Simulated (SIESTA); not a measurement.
System: SiO₂ (space group P4_2/mnm).

How it was computed, with SIESTA 5.4.2: DFT in numerical atomic orbitals with pseudopotentials, no spin polarisation; energies at scaled volumes of the given cell, shape and fractions fixed, counted from the fit's minimum, third-order Birch-Murnaghan fit. All runs: no spin polarisation.

- k mesh: 4×4×8
- occupations: Fermi–Dirac
- smearing width: 0.05 eV
- potentials: PseudoDojo 0.4 standard, converted to PSML, two zetas on semicore shells

Predict the energy against volume, with one curve for each functional. The cases: PBEsol; LDA.

The fitted equilibrium volumes, smallest first, are LDA 7.714, PBEsol 7.928 Å³/atom. The fitted bulk moduli, smallest first, are PBEsol 306.7, LDA 324.7 GPa.

PBEsol:
```csv
volume (Å³/atom),energy (meV/atom)
7.5618,17.48
7.7227,5.29
7.8836,0.25
8.0444,1.61
8.2053,8.77
8.3662,21.24
8.5271,38.39
```

LDA:
```csv
volume (Å³/atom),energy (meV/atom)
7.5618,3.15
7.7227,0.01
7.8836,3.64
8.0444,13.32
8.2053,28.47
8.3662,48.52
8.5271,72.94
```

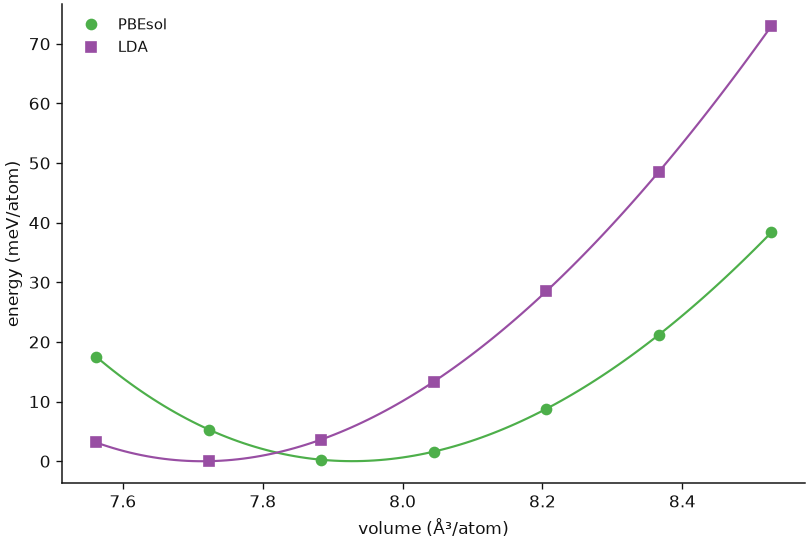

Note: mulliken charges mean little with such far-reaching orbitals; the atomic fractions, and in a volume scan the shape, are frozen while scaling, which makes layered, chain and framework solids too stiff.

Wall times with 6 atoms in the input: PBEsol single point (7 runs), 1.9 to 2.1 min each; LDA single point (7 runs), 4.5 to 5.7 min each; PBEsol equation of state, 14 min; LDA equation of state, 35 min. They ran on one thread of Arm Neoverse V1 or Intel Xeon at 2.5 GHz (Skylake/Cascade Lake). Each time covers all that its run computed. The hosts were shared with other jobs, which can slow a run.
